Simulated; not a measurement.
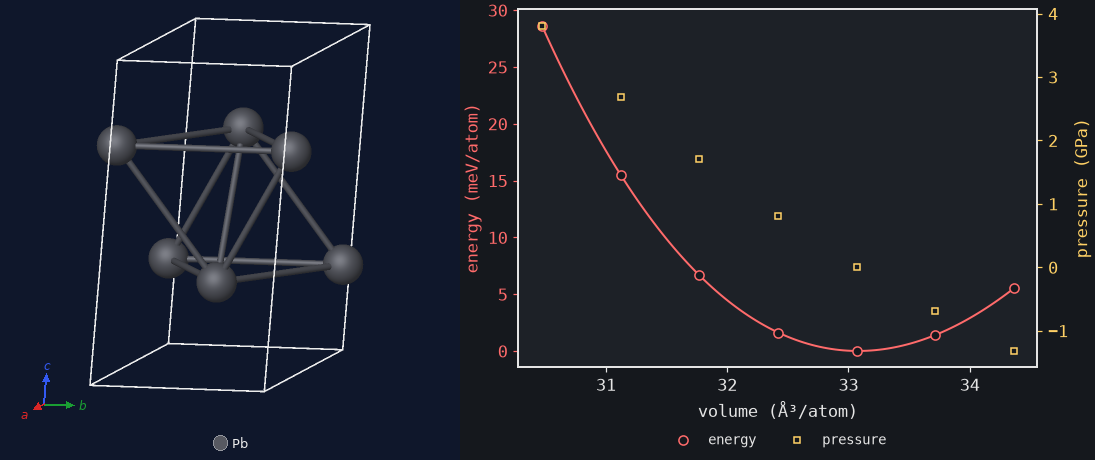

Plotted: energy and pressure against volume for Pb, space group C2/m (No. 12). The conventional cell is drawn beside the plot.

Cell as given: a = 3.507 Å, b = 3.507 Å, c = 6.452 Å, α = 106.51°, β = 106.51°, γ = 59.89°; 2 atoms.

How it was computed, with an electronic-structure code: plane-wave DFT, no spin polarisation; energies at scaled volumes of the given cell, shape and fractions fixed, counted from the fit's minimum, third-order Birch-Murnaghan fit. Level: PBE.

k mesh 9×9×5; occupations Fermi–Dirac; smearing width 0.05 eV; potentials built-in PAW; wave cutoff 420 eV; density cutoff 1680 eV.

Give the fitted equation-of-state parameters.

A third-order Birch–Murnaghan fit gives V0 = 33.08 Å³/atom, B0 = 38.1 GPa and B′ = 4.8.

Read off the course of the pressure.

It falls from 3.81 GPa at volume 30.47 Å³/atom to −1.32 GPa at 34.36 Å³/atom, and changes sign near 33.08 Å³/atom.

Note: spin-orbit coupling left out, heavy elements; the atomic fractions, and in a volume scan the shape, are frozen while scaling, which makes layered, chain and framework solids too stiff.

The computed values:

| volume (Å³/atom) | energy (meV/atom) | pressure (GPa) |
| --- | --- | --- |
| 30.47 | 28.64 | 3.81 |
| 31.12 | 15.52 | 2.69 |
| 31.77 | 6.67 | 1.70 |
| 32.42 | 1.63 | 0.81 |
| 33.07 | 0.00 | 0.01 |
| 33.71 | 1.40 | −0.69 |
| 34.36 | 5.51 | −1.32 |

The PBE equation of state behind this (2 atoms in its input) took 21 s of wall time on 2 threads of Arm Neoverse V2. The host was shared, so the time is rough. The program was a development build.
